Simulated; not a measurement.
## A series of single points on C

System: C (I4₁/amd, 2 atoms in the cell).
Method: DFT r2SCAN, scalar-relativistic, plane waves, PAW, no spin polarisation.

The 5 runs differ only in the geometry, by a strain of the cell at fixed fractional positions. Against run 3, the strain is εxx = η and εyy = η. The structure derives from an entry of the Crystallography Open Database.

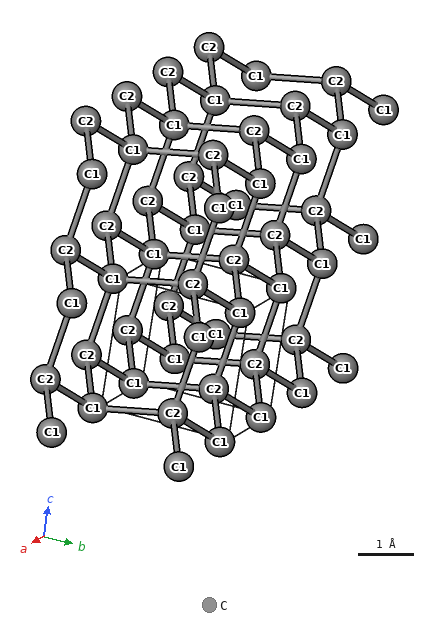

Figure 1. The structure of run 3 (ball-and-stick view of the reduced cell, repeated 4 × 2 × 3, seen slightly off an axis; atoms are numbered from 1 in the order of the input).

**Input of run 3**
```yaml
crystal:
  lattice:
    - [0.0, 1.7834, 1.756649]
    - [1.7834, 0.0, 1.756649]
    - [1.7834, 1.7834, 0.0]
  atoms:
    - { symbol: C, position: [0.5, 0.5, 0.5] }
    - { symbol: C, position: [0.75, 0.75, 0.75] }
basis:
  ecutwfc: 500
kpoints:
  mp_grid: { grid: [12, 12, 12] }
hamiltonian:
  xc: r2scan
scf:
  occupations: { method: gaussian, width: 0.05 }
output:
  forces: true
  stress: true
  eigenvalues: true
```

Run 4 differs from it as follows:
```diff
-    - [0.0, 1.7834, 1.756649]
-    - [1.7834, 0.0, 1.756649]
-    - [1.7834, 1.7834, 0.0]
+    - [0.0, 1.810151, 1.756649]
+    - [1.810151, 0.0, 1.756649]
+    - [1.810151, 1.810151, 0.0]
```

**Results, with one run withheld**

```tsv
run	strain parameter η (%)	free energy per atom, from the lowest run given (meV)	pressure (GPa)	gap on the mesh (eV)
1	−3.0000	40.47	36.16	4.34
2	−1.5000	9.51	19.32	4.48
3	0.0000	0.00	4.43	4.00
4	1.5000	?	?	?
5	3.0000	37.88	−20.27	3.13
```

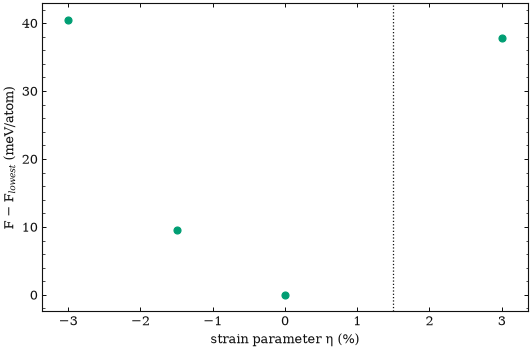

Figure 2. Free energy per atom of the runs given; the dotted line marks run 4.

Fit the runs given and predict run 4.

A quadratic polynomial in the coordinate, fitted to the 4 runs given, misses them by at most 0.54 meV per atom. With x = η + 0.3750, it reads F = 0.35598 − 3.6793 x + 4.3904 x² (meV per atom). At run 4 it gives 8.89 meV per atom, and the run itself gives 10.04. The fit has its minimum at η = 0.0440 %. The gap on the mesh lies between 3.13 eV (run 5) and 4.48 eV (run 2); run 4 has 3.55 eV. These are gaps of this functional on this mesh, which can miss the band edges; they aren't the measured gap.

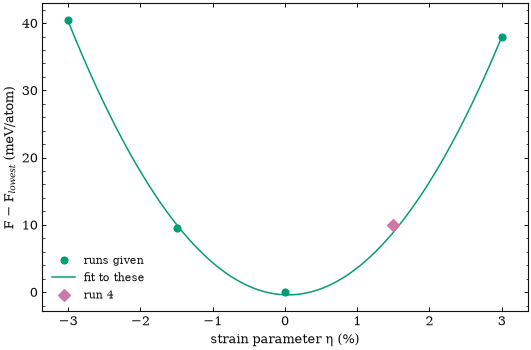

Figure 3. The fit and the withheld run.

**Output, shortened to warnings, some set-up lines, iterations and results (run 4)**
```
Basis set: ecut = 500 eV, 299 PW (Γ), exchange–correlation on 80×80×80 points (64 copies of the dense FFT grid, shifted against one another)
Symmetry: 16 space group operations
k-points: 163 of 1728
Initial density: superposition of atomic densities (neutral atoms: chi_scale 0, normalization atom), corrected by the library's trained network
[...]
SCF iter   1: F=—  HF=-503.030357 eV  |F-HF|=—  |Δ(HF+E_count)|=         —  Δρ=8.85e-3  dr2=2.42e-3  dr2_τ=3.65e-1  ethr=1.77e-3  ⟨swp⟩=5.0  Hψ=8712  notcnv=0
SCF iter   2: F=—  HF=-503.084632 eV  |F-HF|=—  |Δ(HF+E_count)|=   5.43e-2  Δρ=5.55e-3  dr2=9.83e-4  dr2_τ=5.61e-5  ethr=3.02e-5  ⟨swp⟩=2.0  Hψ=3912  notcnv=0
SCF iter   3: F=—  HF=-503.084656 eV  |F-HF|=—  |Δ(HF+E_count)|=   2.44e-5  Δρ=1.87e-3  dr2=1.21e-4  dr2_τ=1.59e-5  ethr=1.23e-5  ⟨swp⟩=2.0  Hψ=1874  notcnv=0
SCF iter   4: F=—  HF=-503.084690 eV  |F-HF|=—  |Δ(HF+E_count)|=   3.34e-5  Δρ=4.14e-4  dr2=5.88e-6  dr2_τ=3.67e-7  ethr=1.51e-6  ⟨swp⟩=1.2  Hψ=1398  notcnv=0
SCF iter   5: F=—  HF=-503.084693 eV  |F-HF|=—  |Δ(HF+E_count)|=   3.59e-6  Δρ=1.03e-4  dr2=3.69e-7  dr2_τ=3.96e-8  ethr=7.35e-8  ⟨swp⟩=1.4  Hψ=1435  notcnv=0
SCF iter   6: F=-503.084694 eV  HF=-503.084694 eV  |F-HF|=1.37e-9  |Δ(HF+E_count)|=   2.16e-7  Δρ=6.66e-6  dr2=1.44e-9  dr2_τ=2.22e-10  ethr=1.25e-9  ⟨swp⟩=5.3  Hψ=6584  …
SCF 1 converged in 6 iterations: F = -503.084694 eV  dr2 = 1.44e-9
SCF converged after 6 iterations
Free energy (F): -503.084694 eV
Harris-Foulkes:  -503.084694 eV  (|F-HF|=1.37e-9)
Internal energy: -503.084694 eV  (E = F + TS)
E sigma→0 (E₀):  -503.084694 eV
Fermi energy:    15.105274 eV
--- Per-component energies (eV) ---
  E_band       = 28.927364
  E_kinetic    = 183.094852
  E_local      = -122.075744  (includes V_loc(G=0)·N_el)
  E_nonlocal   = 52.337395
  E_hartree    = 26.839996
  E_xc         = -95.580924
  E_vxc        = -132.061694  (∫ρ·V_xc dr)
  E_paw        = -201.344202  (= ΣΔE_a)
  E_vpaw       = -13.019302  (= ΣTr[D̂ρ^β])
  E_aug_tail   = 0.000008  (compensation charges beyond the density's cutoff)
  E_vtau       = 6.971894  (kinetic-family band-sum trace: ∫τ·v_τ [+ j·A + Jᵃ·Aᵃ] dr)
  E_ewald      = -346.306529
  E_core_change = -0.049547  (= ΣΔE_core)
  E_smearing   = -0.000000  (= −TS)
  E_closure    = 0.000000  (closes the sum)
  Σ components = -503.084694   (vs F -503.084694, Δ=0.00e0)
--- Forces (eV/Å), atoms counted from 1 ---
  atom   1  C     -0.00000000    -0.00000000     0.00000000
  atom   2  C      0.00000000    -0.00000000    -0.00000000
  max |Σ_I F_I| component: 2.08e-17 eV/Å
--- Stress (GPa, compression-positive) ---
      -18.104016       0.000000      -0.000000
        0.000000     -18.104016      -0.000000
       -0.000000      -0.000000      10.070805
  P = ⅓ Tr σ = -8.7124 GPa (-87.124 kbar)
```

Timing: 5 timed runs behind this (r2SCAN single point; inputs of 2 atoms) needed 1.3 to 2.5 s of wall time each (median 2.4 s), on one thread (processor not recorded). The program was a development build.
